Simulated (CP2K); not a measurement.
# TiC (Fm-3m) in CP2K: further runs, part 2 of 2

CP2K 2026.2. The steps go on from the part before.

## Step 4: Band structure, PBE (strain_c = 0.04)

Contents of tic_bands.inp:

```
&GLOBAL
  PROJECT tic_bands
  RUN_TYPE ENERGY_FORCE
  PRINT_LEVEL LOW
&END GLOBAL
&FORCE_EVAL
  METHOD QS
  STRESS_TENSOR ANALYTICAL
  &DFT
    BASIS_SET_FILE_NAME BASIS_MOLOPT_UZH
    POTENTIAL_FILE_NAME POTENTIAL_UZH
    &MGRID
      CUTOFF 450
      REL_CUTOFF 60
      NGRIDS 5
    &END MGRID
    &QS
      METHOD GPW
      EPS_DEFAULT 1.0E-9
    &END QS
    &KPOINTS
      SCHEME MONKHORST-PACK 11 11 11
      GAMMA_CENTERED T
      SYMMETRY T
      SYMMETRY_BACKEND SPGLIB
    &END KPOINTS
    &SCF
      SCF_GUESS ATOMIC
      EPS_SCF 1.0E-6
      MAX_SCF 100
      ADDED_MOS 13
      CHOLESKY OFF
      EPS_EIGVAL 1.0E-7
      &DIAGONALIZATION ON
        ALGORITHM STANDARD
      &END DIAGONALIZATION
      &MIXING ON
        METHOD BROYDEN_MIXING
        ALPHA 0.4
        BETA 1.5
        NBUFFER 8
      &END MIXING
      &SMEAR ON
        METHOD FERMI_DIRAC
        ELECTRONIC_TEMPERATURE [K] 580.226
      &END SMEAR
    &END SCF
    &XC
      &XC_FUNCTIONAL PBE
      &END XC_FUNCTIONAL
    &END XC
    &PRINT
      &KPOINTS ON
      &END KPOINTS
      &MULLIKEN ON
      &END MULLIKEN
      &MO ON
        ENERGIES T
        OCCUPATION_NUMBERS T
        &EACH
          QS_SCF 0
        &END EACH
        ADD_LAST NUMERIC
      &END MO
      &LOWDIN ON
      &END LOWDIN
      &HIRSHFELD ON
        SHAPE_FUNCTION DENSITY
      &END HIRSHFELD
      &BAND_STRUCTURE
        FILE_NAME bands.bs
        ADDED_MOS 2
        &KPOINT_SET
          UNITS B_VECTOR
          NPOINTS 10
          SPECIAL_POINT GAMMA 0.00000000 0.00000000 0.00000000
          SPECIAL_POINT L 0.00000000 -0.50000000 0.00000000
          SPECIAL_POINT B1 0.48742604 -0.25628698 0.24371302
        &END KPOINT_SET
        &KPOINT_SET
          UNITS B_VECTOR
          NPOINTS 10
          SPECIAL_POINT B 0.25628698 -0.25628698 0.50000000
          SPECIAL_POINT Z 0.00000000 0.00000000 0.50000000
          SPECIAL_POINT GAMMA 0.00000000 0.00000000 0.00000000
          SPECIAL_POINT X 0.37185651 -0.37185651 0.00000000
        &END KPOINT_SET
        &KPOINT_SET
          UNITS B_VECTOR
          NPOINTS 10
          SPECIAL_POINT Q 0.37185651 -0.25628698 0.37185651
          SPECIAL_POINT F 0.50000000 0.00000000 0.50000000
          SPECIAL_POINT P1 0.38443047 0.00000000 0.62814349
          SPECIAL_POINT Z 0.00000000 0.00000000 0.50000000
        &END KPOINT_SET
        &KPOINT_SET
          UNITS B_VECTOR
          NPOINTS 10
          SPECIAL_POINT L 0.00000000 -0.50000000 0.00000000
          SPECIAL_POINT P 0.00000000 -0.38443047 0.37185651
        &END KPOINT_SET
      &END BAND_STRUCTURE
    &END PRINT
  &END DFT
  &SUBSYS
    &CELL
      A 3.0627889610 0.0000000000 0.0000000000
      B 1.5313944805 2.6524530467 0.0000000000
      C 1.5313944805 0.8841510156 2.6007869834
      PERIODIC XYZ
    &END CELL
    &COORD
      SCALED
      Ti  0.0000000000 0.0000000000 0.0000000000
      C   0.5000000000 0.5000000000 0.5000000000
    &END COORD
    &KIND Ti
      BASIS_SET TZVP-MOLOPT-PBE-GTH-q12
      POTENTIAL GTH-PBE-q12
    &END KIND
    &KIND C
      BASIS_SET TZVP-MOLOPT-PBE-GTH-q4
      POTENTIAL GTH-PBE-q4
    &END KIND
    &PRINT
      &ATOMIC_COORDINATES ON
      &END ATOMIC_COORDINATES
      &CELL ON
      &END CELL
      &SYMMETRY ON
      &END SYMMETRY
    &END PRINT
  &END SUBSYS
  &PRINT
    &FORCES ON
    &END FORCES
    &STRESS_TENSOR ON
    &END STRESS_TENSOR
  &END PRINT
&END FORCE_EVAL
```

Potentials or basis: POTENTIAL_UZH Ti GTH-PBE-q12, C GTH-PBE-q4; TZVP-MOLOPT-PBE-GTH basis.

Started as:

```
$ OMP_NUM_THREADS=1 cp2k.psmp -i tic_bands.inp -o tic_bands.out
```

tic_bands.out:

```text

 CP2K| version string:                                       CP2K version 2026.2
 CP2K| Input file name                                             tic_bands.inp

 GLOBAL| Force Environment number                                              1
 GLOBAL| Basis set file name                                    BASIS_MOLOPT_UZH
 GLOBAL| Potential file name                                       POTENTIAL_UZH
 GLOBAL| MM Potential file name                                     MM_POTENTIAL
 GLOBAL| Coordinate file name                                      __STD_INPUT__
 GLOBAL| Method name                                                        CP2K
 GLOBAL| Project name                                                  tic_bands
 GLOBAL| Run type                                                   ENERGY_FORCE
 GLOBAL| FFT library                                                       FFTW3
 GLOBAL| Diagonalization library                                       ScaLAPACK
 GLOBAL| Cholesky decomposition library                                ScaLAPACK
 GLOBAL| DGEMM library                                                      BLAS
 GLOBAL| Direct generalized diagonalization requested                          F
 GLOBAL| Matrix multiplication library                                 ScaLAPACK
 GLOBAL| Global print level                                                  LOW
 GLOBAL| Total number of message passing processes                             1
 GLOBAL| Number of threads for this process                                    1
 GLOBAL| CPU model name                                                  UNKNOWN

 CELL| Volume [angstrom^3]:                                            21.128544
[... 598 lines left out ...]
 KPOINTS| Special point     2           L     0.000000    -0.500000     0.000000
 KPOINTS| Special point     3          B1     0.487426    -0.256287     0.243713
 KPOINTS| Number of k-points in set    2                                      31
 KPOINTS| In units of b-vector [2pi/Bohr]
 KPOINTS| Special point     1           B     0.256287    -0.256287     0.500000
 KPOINTS| Special point     2           Z     0.000000     0.000000     0.500000
 KPOINTS| Special point     3       GAMMA     0.000000     0.000000     0.000000
 KPOINTS| Special point     4           X     0.371857    -0.371857     0.000000
 KPOINTS| Number of k-points in set    3                                      31
 KPOINTS| In units of b-vector [2pi/Bohr]
 KPOINTS| Special point     1           Q     0.371857    -0.256287     0.371857
 KPOINTS| Special point     2           F     0.500000     0.000000     0.500000
 KPOINTS| Special point     3          P1     0.384430     0.000000     0.628143
 KPOINTS| Special point     4           Z     0.000000     0.000000     0.500000
 KPOINTS| Number of k-points in set    4                                      11
 KPOINTS| In units of b-vector [2pi/Bohr]
 KPOINTS| Special point     1           L     0.000000    -0.500000     0.000000
 KPOINTS| Special point     2           P     0.000000    -0.384430     0.371857

 ENERGY| Total FORCE_EVAL ( QS ) energy [hartree]            -63.821088145926296

 FORCES| Atomic forces [hartree/bohr]
 FORCES|   Atom     x               y               z               |f|
 FORCES|      1  3.48387008E-14  2.13145569E-14  1.95309265E-14   4.52714313E-14
 FORCES|      2 -7.52273504E-16  5.46548154E-15  1.89090224E-15   5.83205925E-15
 FORCES| Sum     3.40864273E-14  2.67800384E-14  2.14218287E-14
 FORCES| Total atomic force                                       4.83523498E-14

 STRESS| Analytical stress tensor [bar]
 STRESS|                        x                   y                   z
 STRESS|      x       -3.91013595467E+04  -9.40024862948E+00   6.82661806906E+00
 STRESS|      y       -9.40024862948E+00  -3.90909604896E+04   3.88986506330E+00
 STRESS|      z        6.82661806906E+00   3.88986506330E+00  -1.73719313282E+05
 STRESS| 1/3 Trace                                            -8.39705444394E+04
 STRESS| Determinant                                          -2.65531637862E+14

 STRESS| Eigenvectors and eigenvalues of the analytical stress tensor [bar]
 STRESS|                        1                   2                   3
 STRESS| Eigenvalues  -1.73719313740E+05  -3.91069019882E+04  -3.90854175895E+04
 STRESS|      x          -0.000050713070      0.861399273978     -0.507928428243
 STRESS|      y          -0.000028896898      0.507928427422      0.861399275471
 STRESS|      z           0.999999998297      0.000058361757     -0.000000866843
```

Wall time 1.8 min (1 thread of Arm Neoverse V1, shared host); peak memory 0.31 GiB.

Results:

* Free energy: -1736.6601 eV
* Pressure: -8.4 GPa
* Band gap on the k mesh: none (metal or under the smearing width)
* Mulliken charges: Ti +0.03; C -0.03 e
* Hirshfeld charges: Ti +0.27; C -0.27 e

Levels at the corners of the path, in eV from the Fermi level:
```csv
point,band 5,band 6,band 7,band 8,band 9,band 10,band 11,band 12
Γ,-12.24,0.43,0.77,0.77,1.38,1.62,1.62,1.73
L,-8.86,-5.69,-3.05,-2.70,2.61,2.90,3.96,7.75
B1,-9.43,-3.14,-3.02,-2.66,2.60,2.71,3.30,4.77
B,-9.43,-3.14,-3.02,-2.66,2.60,2.71,3.30,4.77
Z,-9.12,-5.72,-2.58,-2.58,2.66,2.66,3.70,7.68
Γ,-12.24,0.43,0.77,0.77,1.38,1.62,1.62,1.73
X,-9.46,-3.42,-3.28,-1.90,1.55,2.93,3.58,5.16
Q,-9.46,-3.42,-3.28,-1.90,1.55,2.93,3.58,5.16
F,-9.99,-3.40,-1.53,-0.24,0.10,2.53,3.30,3.32
P1,-9.55,-3.44,-3.24,-1.49,1.20,2.99,3.62,5.07
Z,-9.12,-5.72,-2.58,-2.58,2.66,2.66,3.70,7.68
L,-8.86,-5.69,-3.05,-2.70,2.61,2.90,3.96,7.75
P,-9.55,-3.44,-3.24,-1.49,1.20,2.99,3.62,5.07
```

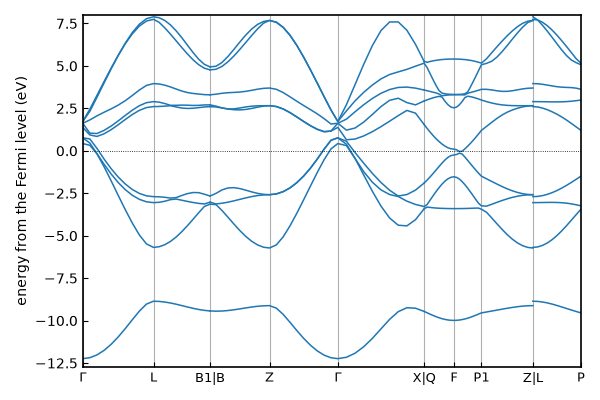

Bands along the path. Deeper bands lie below the picture.

Caveat: Mulliken charges move with the basis; the basis of atomic orbitals isn't converged, which shifts pressures, moduli and gaps.

## Step 5: Band structure, PBE (strain_c = 0.06)

Edit tic_bands.inp of step 4 so:

```diff
@@ -77,3 +77,3 @@
           SPECIAL_POINT L 0.00000000 -0.50000000 0.00000000
-          SPECIAL_POINT B1 0.48742604 -0.25628698 0.24371302
+          SPECIAL_POINT B1 0.48166607 -0.25916696 0.24083304
         &END KPOINT_SET
@@ -82,6 +82,6 @@
           NPOINTS 10
-          SPECIAL_POINT B 0.25628698 -0.25628698 0.50000000
+          SPECIAL_POINT B 0.25916696 -0.25916696 0.50000000
           SPECIAL_POINT Z 0.00000000 0.00000000 0.50000000
           SPECIAL_POINT GAMMA 0.00000000 0.00000000 0.00000000
-          SPECIAL_POINT X 0.37185651 -0.37185651 0.00000000
+          SPECIAL_POINT X 0.37041652 -0.37041652 0.00000000
         &END KPOINT_SET
@@ -90,5 +90,5 @@
           NPOINTS 10
-          SPECIAL_POINT Q 0.37185651 -0.25628698 0.37185651
+          SPECIAL_POINT Q 0.37041652 -0.25916696 0.37041652
           SPECIAL_POINT F 0.50000000 0.00000000 0.50000000
-          SPECIAL_POINT P1 0.38443047 0.00000000 0.62814349
+          SPECIAL_POINT P1 0.38875045 0.00000000 0.62958348
           SPECIAL_POINT Z 0.00000000 0.00000000 0.50000000
@@ -99,3 +99,3 @@
           SPECIAL_POINT L 0.00000000 -0.50000000 0.00000000
-          SPECIAL_POINT P 0.00000000 -0.38443047 0.37185651
+          SPECIAL_POINT P 0.00000000 -0.38875045 0.37041652
         &END KPOINT_SET
@@ -108,3 +108,3 @@
       B 1.5313944805 2.6524530467 0.0000000000
-      C 1.5313944805 0.8841510156 2.6007869834
+      C 1.5313944805 0.8841510156 2.6508021176
       PERIODIC XYZ
```

Potentials or basis: POTENTIAL_UZH Ti GTH-PBE-q12, C GTH-PBE-q4; TZVP-MOLOPT-PBE-GTH basis.

Started as:

```
$ OMP_NUM_THREADS=1 cp2k.psmp -i tic_bands.inp -o tic_bands.out
```

tic_bands.out:

```text

 CP2K| version string:                                       CP2K version 2026.2
 CP2K| Input file name                                             tic_bands.inp

 GLOBAL| Force Environment number                                              1
 GLOBAL| Basis set file name                                    BASIS_MOLOPT_UZH
 GLOBAL| Potential file name                                       POTENTIAL_UZH
 GLOBAL| MM Potential file name                                     MM_POTENTIAL
 GLOBAL| Coordinate file name                                      __STD_INPUT__
 GLOBAL| Method name                                                        CP2K
 GLOBAL| Project name                                                  tic_bands
 GLOBAL| Run type                                                   ENERGY_FORCE
 GLOBAL| FFT library                                                       FFTW3
 GLOBAL| Diagonalization library                                       ScaLAPACK
 GLOBAL| Cholesky decomposition library                                ScaLAPACK
 GLOBAL| DGEMM library                                                      BLAS
 GLOBAL| Direct generalized diagonalization requested                          F
[... 618 lines left out ...]
 KPOINTS| Number of k-points in set    4                                      11
 KPOINTS| In units of b-vector [2pi/Bohr]
 KPOINTS| Special point     1           L     0.000000    -0.500000     0.000000
 KPOINTS| Special point     2           P     0.000000    -0.388750     0.370417

 ENERGY| Total FORCE_EVAL ( QS ) energy [hartree]            -63.819088802328473

 FORCES| Atomic forces [hartree/bohr]
 FORCES|   Atom     x               y               z               |f|
 FORCES|      1  1.55757197E-14  2.04823326E-14  1.07648778E-14   2.78928591E-14
 FORCES|      2  6.51737235E-15  4.13670140E-15 -2.44551827E-15   8.09746877E-15
 FORCES| Sum     2.20930921E-14  2.46190340E-14  8.31935952E-15
 FORCES| Total atomic force                                       3.41088448E-14

 STRESS| Analytical stress tensor [bar]
 STRESS|                        x                   y                   z
 STRESS|      x       -5.71853017209E+04  -9.71037097262E+00   5.49623207636E+00
 STRESS|      y       -9.71037097262E+00  -5.71743148247E+04   2.97411938665E+00
 STRESS|      z        5.49623207636E+00   2.97411938665E+00  -2.54256267282E+05
 STRESS| 1/3 Trace                                            -1.22871961276E+05
 STRESS| Determinant                                          -8.31298580232E+14

 STRESS| Eigenvectors and eigenvalues of the analytical stress tensor [bar]
 STRESS|                        1                   2                   3
 STRESS| Eigenvalues  -2.54256267480E+05  -5.71909646548E+04  -5.71686516927E+04
 STRESS|      x          -0.000027890352      0.863827197458     -0.503788221531
 STRESS|      y          -0.000015092149      0.503788221306      0.863827197908
 STRESS|      z           0.999999999497      0.000031695692     -0.000001013822
```

bands.bs:

```text
# Set 1: 3 special points, 21 k-points, 23 bands
#  Special point 1          0.00000000     0.00000000     0.00000000  GAMMA
#  Special point 2          0.00000000    -0.50000000     0.00000000  L
#  Special point 3          0.48166607    -0.25916696     0.24083304  B1
#  Point 1      Spin 1:     0.00000000     0.00000000     0.00000000       0.04761905
#   Band    Energy [eV]     Occupation
       1   -45.51961911     2.00000000
       2   -21.60322188     2.00000000
[... 1308 lines left out ...]
       1   -45.44153759     2.00000000
       2   -21.87219505     2.00000000
       3   -21.81090963     2.00000000
       4   -21.69188875     2.00000000
       5     1.84408105     2.00000000
       6     7.85161908     2.00000000
[... 121 lines left out ...]
       3   -21.73205230     2.00000000
       4   -21.71996446     2.00000000
       5     1.47188510     2.00000000
       6     7.86812779     2.00000000
[... 9 lines left out ...]
      16    25.62228406     0.00000000
      17    31.19149792     0.00000000
      18
```

It took 1.8 min on 1 thread of Arm Neoverse V1, shared host; peak memory 0.31 GiB.

Results:

| Quantity | Value |
| --- | --- |
| Free energy | -1736.6057 eV |
| Pressure | -12.3 GPa |
| Band gap on the k mesh | none (metal or under the smearing width) |
| Mulliken charges | Ti +0.06; C -0.06 e |
| Hirshfeld charges | Ti +0.27; C -0.27 e |

Levels at the corners of the path, in eV from the Fermi level:
```tsv
point	band 4	band 5	band 6	band 7	band 8	band 9	band 10	band 11	band 12	band 13
Γ	-32.77	-12.14	0.33	0.81	0.81	1.26	1.62	1.62	1.78	1.78
L	-32.83	-8.81	-5.58	-3.08	-2.56	2.46	2.91	3.94	7.56	7.77
B1	-32.93	-9.35	-3.11	-2.95	-2.61	2.53	2.70	3.21	4.63	4.86
B	-32.93	-9.35	-3.11	-2.95	-2.61	2.53	2.70	3.21	4.63	4.86
Z	-32.80	-9.18	-5.64	-2.40	-2.40	2.57	2.57	3.53	7.46	7.46
Γ	-32.77	-12.14	0.33	0.81	0.81	1.26	1.62	1.62	1.78	1.78
X	-32.90	-9.36	-3.36	-3.22	-1.94	1.60	2.87	3.49	5.02	5.21
Q	-32.90	-9.36	-3.36	-3.22	-1.94	1.60	2.87	3.49	5.02	5.21
F	-32.91	-9.89	-3.37	-1.46	-0.31	0.19	2.47	3.22	3.27	5.24
P1	-32.88	-9.49	-3.42	-3.15	-1.35	1.11	2.95	3.55	4.92	5.02
Z	-32.80	-9.18	-5.64	-2.40	-2.40	2.57	2.57	3.53	7.46	7.46
L	-32.83	-8.81	-5.58	-3.08	-2.56	2.46	2.91	3.94	7.56	7.77
P	-32.88	-9.49	-3.42	-3.15	-1.35	1.11	2.95	3.55	4.92	5.02
```

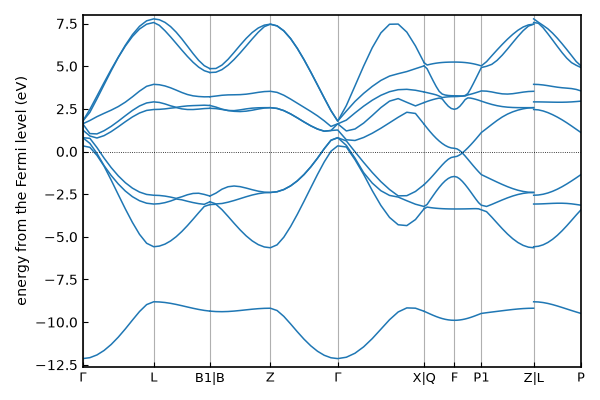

Bands along the path. Deeper bands lie below the picture.

Caveat: Mulliken charges move with the basis; the basis of atomic orbitals isn't converged, which shifts pressures, moduli and gaps.

## Step 6: Summary

| cell | gap on the mesh (eV) | pressure (GPa) |
| --- | --- | --- |
| strain_c = 0.02 | none | -4.0 |
| strain_c = -0.04 | none | 12.1 |
| strain_c = 0.04 | none | -8.4 |
| strain_c = 0.06 | none | -12.3 |

Alike in all rows: task band structure; level PBE; potentials or basis POTENTIAL_UZH Ti GTH-PBE-q12, C GTH-PBE-q4; TZVP-MOLOPT-PBE-GTH basis; no spin polarisation; k mesh 11 × 11 × 11; smearing fermi-dirac 0.05 eV.

Caveats: the basis of atomic orbitals isn't converged, which shifts pressures, moduli and gaps.

Total energies depend on the potentials used, so only differences within one code and one set of settings carry meaning.
